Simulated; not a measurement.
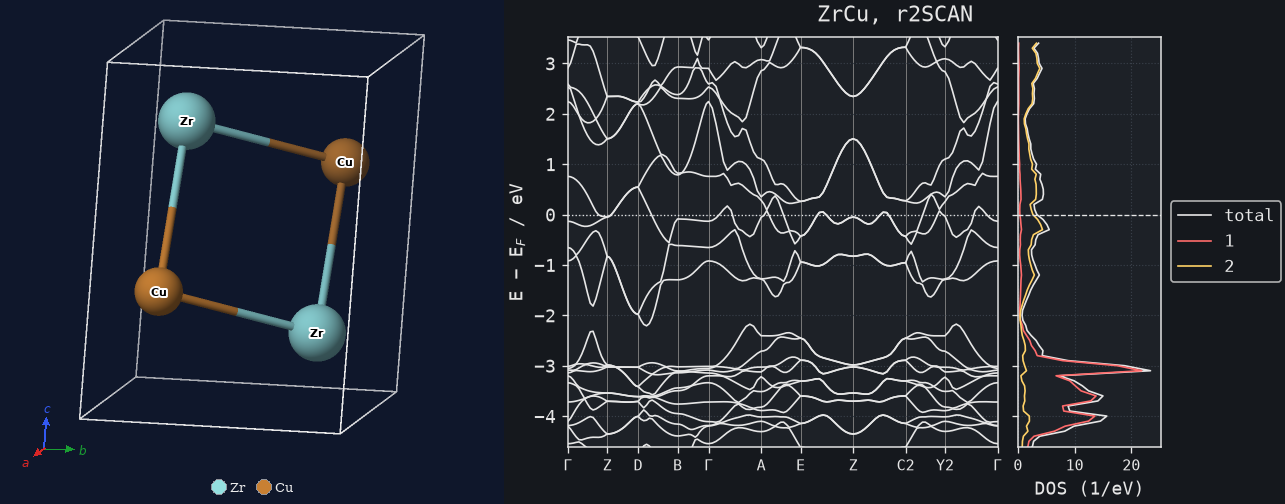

Band structure and density of states, beside the structure. Energies are counted from the Fermi level. The path runs straight from each named point to the next. The partial curves are projected on Löwdin-orthogonalised atomic shells.

Calculation on ZrCu, space group P2_1/m (No. 11), 4 atoms in the cell.

Method: DFT r2SCAN, scalar-relativistic, plane waves, PAW, no spin polarisation, 14×10×8 k mesh, 500 eV cutoff, Gaussian smearing of 0.1 eV.

The numbered curves are projections. Which is which? The candidates: Cu, Zr.

1 is Cu; 2 is Zr.

Does this material conduct, going by its bands?

A metal: 2 bands cross the Fermi level along this path.

The r2SCAN single point behind this (4 atoms in its input) took 2.5 min (wall time) on one thread (processor not recorded). The program was a development build.
